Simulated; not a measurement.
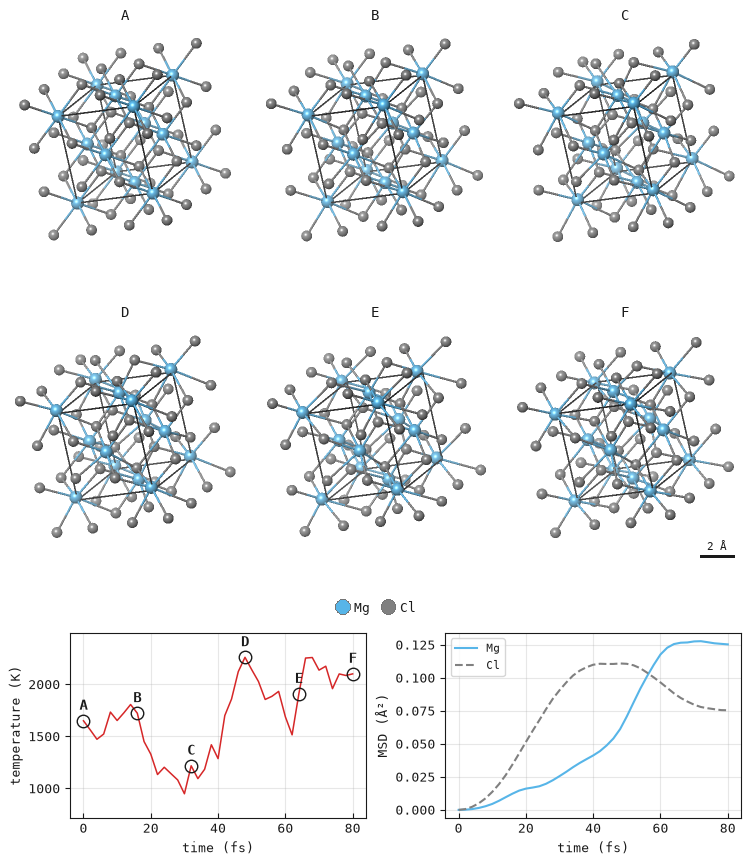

First-principles dynamics of a 12-atom cell of MgCl2 (set up in R-3m), 80 fs long. The cell was cut from the crystal with space group R-3m. Frames (A at 0 fs, B at 16 fs, C at 32 fs, D at 48 fs, E at 64 fs, F at 80 fs) and the history of the run. Style: ball-and-stick. Shown: the reduced simulation cell, slightly off an axis. Bonds to atoms that aren't drawn are left out. Lengths and directions refer to the drawn axes.

The calculation used an electronic-structure code, DFT r2SCAN, scalar-relativistic, plane waves, PAW. Settings: plane-wave cutoff 500 eV; k-point mesh 2 × 2 × 2; Fermi-Dirac smearing 0.16 eV; volume 1.05 times that of the reference cell; Langevin thermostat (NVT); set temperature 1800 K; time step 2 fs; friction 0.02 per fs.

### Describe the run.

The mean temperature in the second half is 1964 K (standard deviation 247 K). The potential energy in the second half lies on average 130 meV per atom above the first frame. In the second half of the run the atoms are, in the root-mean-square, this far from where they began (common drift taken out): Mg 0.32 Å, Cl 0.31 Å. The run lasts only 80 fs, too short to tell vibration from diffusion.

The r2SCAN dynamics run behind this (12 atoms in its input) took 10 min of wall time on 2 threads of Arm Neoverse V2. Command: `dft run input.yaml --threads 2 --pin off --max-ram 5120MiB --backend cpu --events-out ev --progress --plain --runs-dir out`. The host was shared, so the time is rough. The program was a development build.
